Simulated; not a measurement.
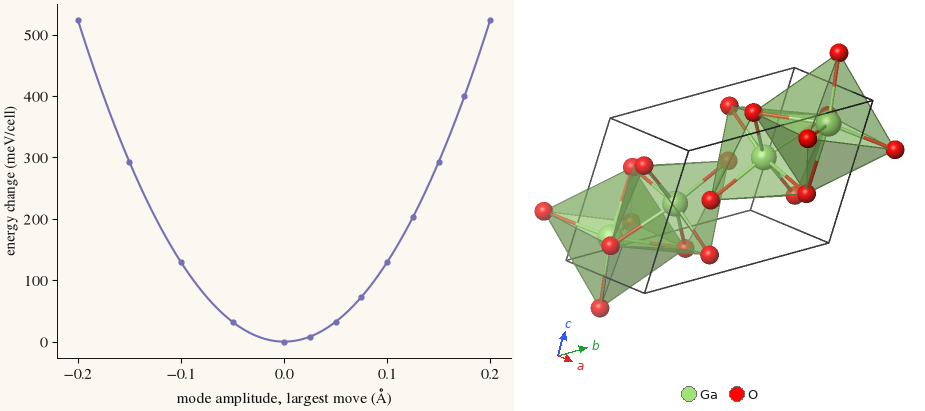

Plotted: energy change against mode amplitude for Ga₂O₃, space group R-3c (No. 167). The cell is drawn beside the plot.

The given structure:
```xyz
10
Lattice="2.4923 1.4389 4.4807 -2.4923 1.4389 4.4807 0.0000 -2.8779 4.4807" Properties=species:S:1:pos:R:3 pbc="T T T"
Ga    0.0000    0.0000    4.7773
Ga    0.0000    0.0000    1.9437
Ga    0.0000    0.0000    8.6647
Ga    0.0000    0.0000   11.4983
O    -0.9788    1.4389    7.8412
O    -0.7567   -1.5672    7.8412
O     1.7356    0.1282    7.8412
O     0.9788   -1.4389    5.6008
O     0.7567    1.5672    5.6008
O    -1.7356   -0.1282    5.6008
```

Displacement pattern for amplitude 1 (x, y, z for each atom, in the order of the cell):
```
atom      x      y      z
 Ga1   0.00   0.00   1.00
 Ga2   0.00   0.00   1.00
 Ga3   0.00   0.00  -1.00
 Ga4   0.00   0.00  -1.00
  O5   0.00   0.18   0.00
  O6  -0.15  -0.09   0.00
  O7   0.15  -0.09   0.00
  O8   0.00  -0.18   0.00
  O9   0.15   0.09   0.00
 O10  -0.15   0.09   0.00
```

Computed with an electronic-structure code: a normal mode of the cell frozen into a crystal at growing amplitude, by plane-wave density functional theory with PAW datasets, free energies less that of the undisturbed cell, pressure positive in compression; scalar-relativistic. Level: r2SCAN, no spin polarisation.

wave cutoff 500 eV; k mesh 6×6×6; occupations Gaussian; smearing width 0.05 eV; k shift (0, 0, 0) (mesh steps); start relaxed.

The points at mode amplitude −0.15, −0.05, 0.1 and 0.2 follow from computed ones by symmetry.

From this curve and the settings, what does the calculation give for the force along the mode, pressure and gap on the k mesh at the same points?

The force along the mode falls from 5.3 eV/Å at mode amplitude −0.200 Å to −5.3 eV/Å at 0.200 Å, and changes sign near 0.000 Å. The pressure goes from 3.182 GPa at mode amplitude −0.200 Å to 3.182 GPa at 0.200 Å, not monotonically, with a low of −0.010 GPa at 0.000 Å. The gap on the k mesh stays open and runs from 3.477 eV at mode amplitude −0.200 Å to 3.477 eV at 0.200 Å, with its largest value, 3.551 eV, at 0.000 Å.

| mode amplitude, largest move (Å) | force along the mode (eV/Å) | pressure (GPa) | gap on the k mesh (eV) |
| --- | --- | --- | --- |
| −0.200 | 5.3 | 3.182 | 3.477 |
| −0.150 | 3.9 | 1.792 | 3.508 |
| −0.100 | 2.6 | 0.793 | 3.532 |
| −0.050 | 1.3 | 0.191 | 3.546 |
| 0.000 | 0.0 | −0.010 | 3.551 |
| 0.025 | −0.6 | 0.040 | 3.550 |
| 0.050 | −1.3 | 0.191 | 3.546 |
| 0.075 | −1.9 | 0.442 | 3.540 |
| 0.100 | −2.6 | 0.793 | 3.532 |
| 0.125 | −3.3 | 1.243 | 3.521 |
| 0.150 | −3.9 | 1.792 | 3.508 |
| 0.175 | −4.6 | 2.439 | 3.494 |
| 0.200 | −5.3 | 3.182 | 3.477 |

Run times: 9 of the runs behind this (r2SCAN single point; inputs of 10 atoms) took 8 to 13 s of wall time each (median 9.7 s), on 2 threads of virtual AMD Turin (Zen 5). Launch command: `dft run input.yaml --threads 2 --pin off --max-ram 5120MiB --backend cpu --events-out ev --progress --plain --runs-dir out`. The hosts were shared, and the program was a development build.
